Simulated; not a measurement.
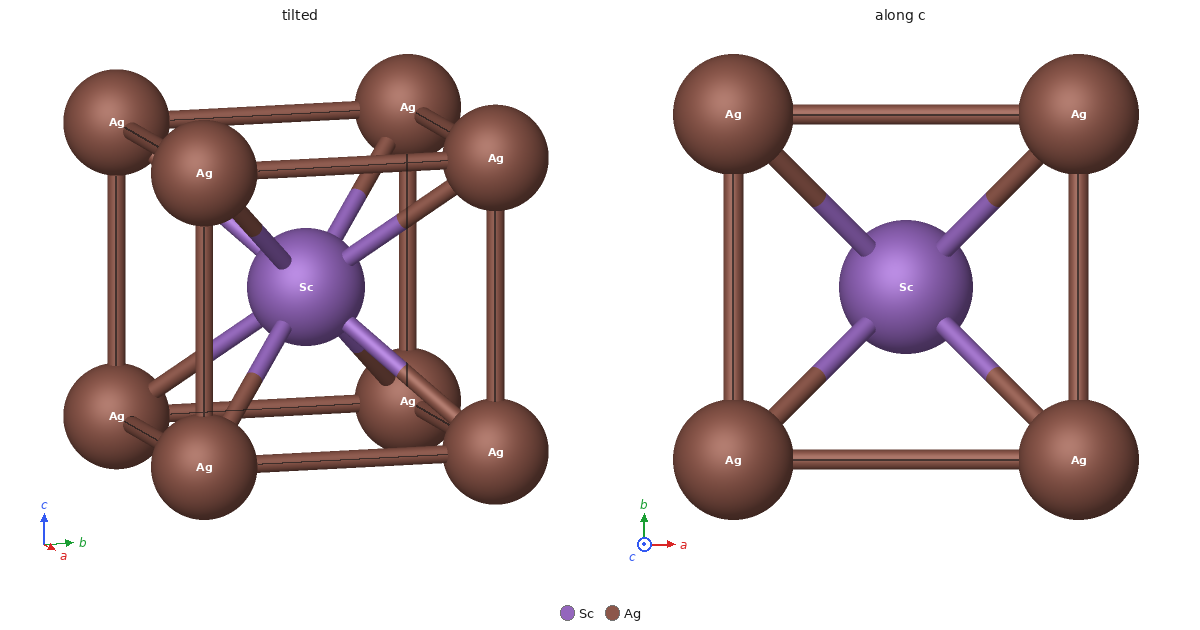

This ball-and-stick model is shown slightly off an axis and along the c axis. The wireframe shows the unit cell. Cell: a = 3.412 Å, b = 3.412 Å, c = 3.344 Å, α = 90.00°, β = 90.00°, γ = 90.00°.

Give a description of the structure.

- The structure is one of ScAg.
- Strictly the space group is P4/mmm (No. 123, within 0.01 Å). It is a distorted form of a primitive cubic structure, space group Pm-3m (No. 221) within 0.25 Å: caesium chloride (CsCl, B2) type.
- Counting shared atoms by their share gives 1 Sc, 1 Ag, or 2 atoms.

The structure comes from a structure as deposited in the Crystallography Open Database. The cell was then strained or its atoms displaced on purpose. It went into a calculation with the program.

Cost: the run behind this (2 atoms in its input) took 7.4 s of wall time on one thread of Arm Neoverse V1, with a peak memory of 0.42 GiB. The host was shared with other jobs. The program was a development build.
